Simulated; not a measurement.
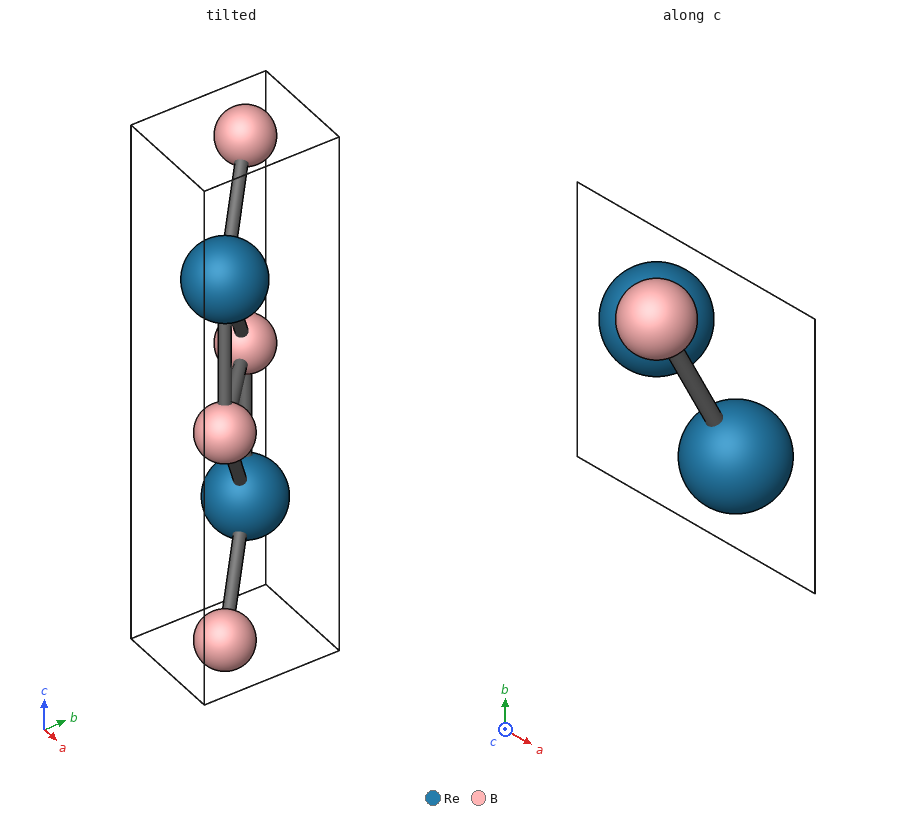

Crystal structure, ball-and-stick style, seen slightly off an axis and along the c axis. The lines enclose the conventional unit cell; boundary atoms appear with their images. Cell: a = 2.89 Å, b = 2.89 Å, c = 7.46 Å, α = 90.00°, β = 90.00°, γ = 120.00°.

The initial geometry was a structure as deposited in the Crystallography Open Database. Earlier steps of the study, as a rule a relaxation of our own, may have changed the cell and positions, so they can lie some per cent off the listed ones. It was run through an electronic-structure code as a DFT input.

Q: Summary of the structure:

A: Its composition is ReB2. The atoms follow space group P6_3/mmc (No. 194); the Bravais lattice is primitive hexagonal. Counting shared atoms by their share gives 2 Re, 4 B, or 6 atoms. Each Re atom is coordinated by eight B at about 2.2 Å. B is linked to four Re and three B (about 2.2 Å to Re, 1.8 Å to B). Some metal-metal contacts may not be counted. The bonds build a three-dimensional framework.

Run with an electronic-structure code, DFT PBEsol, scalar-relativistic, plane waves, PAW and these settings: plane waves up to 420 eV, a 12×12×6 k-point grid, Gaussian smearing of 0.1 eV, no spin polarisation.

Q: Is the electronic structure metallic or gapped?

A: No gap: in this calculation bands cross the Fermi level.

Q: Give the Bader charge of each element.

A: Re +0.47 e; B -0.23 e.

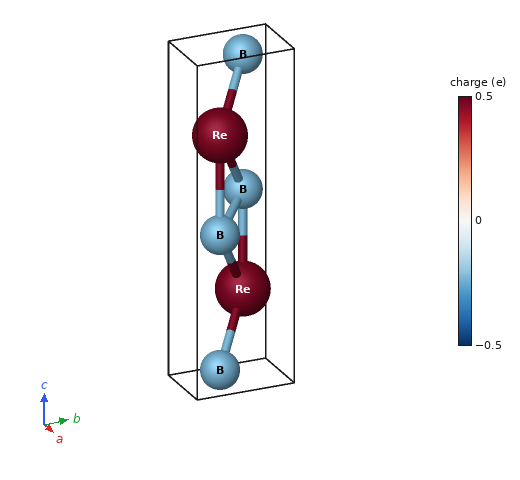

The atoms coloured by those charges. The run's cell of 6 atoms is drawn.

Q: Can this geometry be taken as optimised?

A: Yes. All forces vanish to within 0.01 eV/Å. The pressure is 0.0 GPa, close to zero.

A run of the PBEsol single point behind this (6 atoms in its input) needed 28 s of wall time on 2 threads of Intel Xeon 6975P-C (Granite Rapids), with a peak memory of 0.51 GiB. Launch command: `dft run input.yaml --threads 2 --pin off --max-ram 5120MiB --backend cpu --events-out ev --progress --plain --runs-dir out`. The host was shared with other jobs. The program was a development build.
